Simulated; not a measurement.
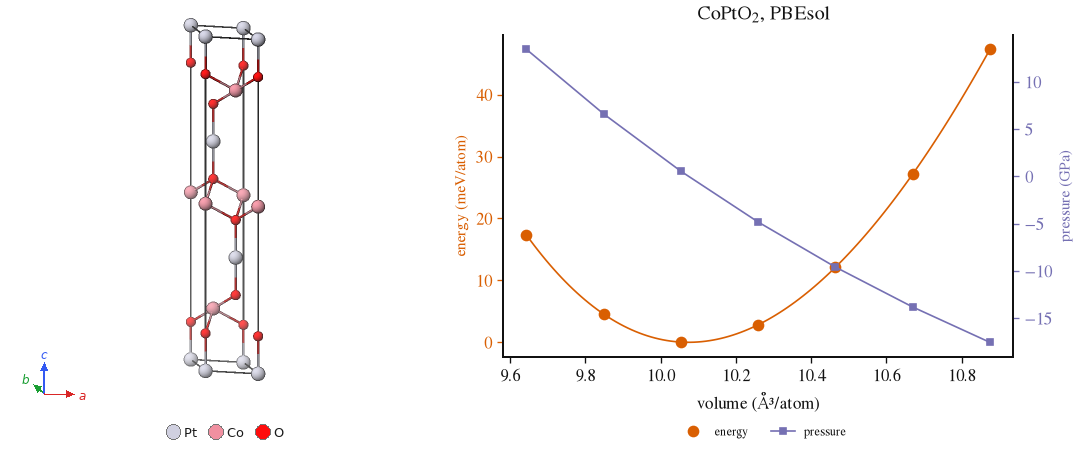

Plotted: energy and pressure against volume for CoPtO₂, space group R-3m (No. 166). The conventional cell is drawn beside the plot.

Cell as given: a = 6.159 Å, b = 6.159 Å, c = 6.159 Å, α = 26.51°, β = 26.51°, γ = 26.51°; 4 atoms.

Computed with an electronic-structure code: all-electron LAPW DFT, collinear spins; energies at scaled volumes of the given cell, shape and fractions fixed, counted from the fit's minimum, third-order Birch-Murnaghan fit. Level: PBEsol, collinear spin.

- k mesh: 11×11×11
- occupations: Fermi–Dirac
- smearing width: 0.05 eV
- potentials: all electron LAPW, scalar relativistic
- program settings: basis error eV/atom 0.001

What equilibrium volume and bulk modulus follow from the curve?

Answer. A third-order Birch–Murnaghan fit gives V0 = 10.07 Å³/atom, B0 = 277 GPa and B′ = 4.9.

What does the pressure do across the range?

Answer. It falls from 13.44 GPa at volume 9.64 Å³/atom to −17.54 GPa at 10.87 Å³/atom, and changes sign near 10.07 Å³/atom.

Limits of the calculation: spin-orbit coupling left out, heavy elements; the program warns: seeded moment not kept; the atomic fractions, and in a volume scan the shape, are frozen while scaling, which makes layered, chain and framework solids too stiff.

Timing: a run of the PBEsol equation of state behind this (4 atoms in its input) needed 6.9 min of wall time on 4 threads of Intel Xeon 6975P-C (Granite Rapids). The host was shared with other jobs. The program was a development build.
